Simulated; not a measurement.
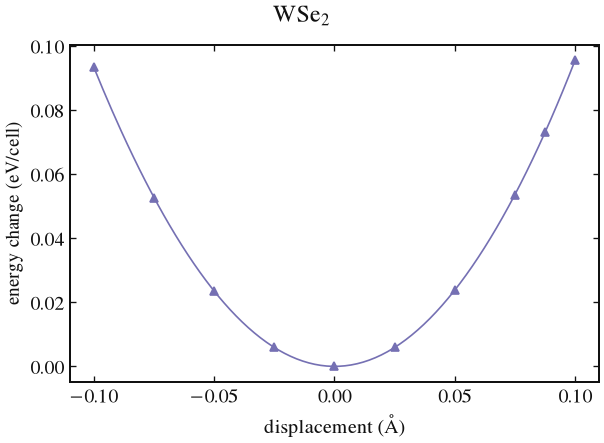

The picture above shows the energy change against displacement for WSe₂, space group P-6m2 (No. 187).

Starting cell:
```xyz
3
Lattice="3.3179 0.0000 0.0000 -1.6590 2.8734 0.0000 0.0000 0.0000 16.6581" Properties=species:S:1:pos:R:3 pbc="T T T"
W     0.0000    0.0000    0.0000
Se    0.0000    1.9156    1.6623
Se    0.0000    1.9156   14.9959
```

Method: all atoms of one element of a crystal moved along a line, all else fixed, by plane-wave density functional theory with PAW datasets, free energies less that of the undisturbed cell; scalar-relativistic. Level: r2SCAN, no spin polarisation.

wave cutoff 500 eV; k mesh 12×12×2; occupations Gaussian; smearing width 0.05 eV; k shift (0, 0, 0) (mesh steps); start as given; moved element Se; direction (0.7071, 0.7071, 0) (Cartesian unit vector).

> Is the starting structure at a minimum along this coordinate?

Yes: the energy rises on both sides of the starting structure, which is therefore a minimum along this path.

> What does the calculation give for the harmonic force constant k (E = k x²/2 near the start)?

18.9 eV/Å².

Caveats: reference crystal is not relaxed.

The computed values:

| displacement (Å) | energy change (eV/cell) |
| --- | --- |
| −0.1000 | 0.0933 |
| −0.0750 | 0.0527 |
| −0.0500 | 0.0235 |
| −0.0250 | 0.0059 |
| 0.0000 | 0.0000 |
| 0.0250 | 0.0059 |
| 0.0500 | 0.0238 |
| 0.0750 | 0.0536 |
| 0.0875 | 0.0730 |
| 0.1000 | 0.0955 |

Run times: 10 of the runs behind this (r2SCAN single point; inputs of 3 atoms) took 45 to 78 s of wall time each (median 47 s), on one thread of Intel Xeon 6975P-C (Granite Rapids) or Intel Xeon at 2.5 GHz (Skylake/Cascade Lake). Launch command: `dft run input.yaml --threads 1 --pin off --max-ram 2560MiB --backend cpu --events-out ev --progress --plain --runs-dir out`. The hosts were shared, and the program was a development build.
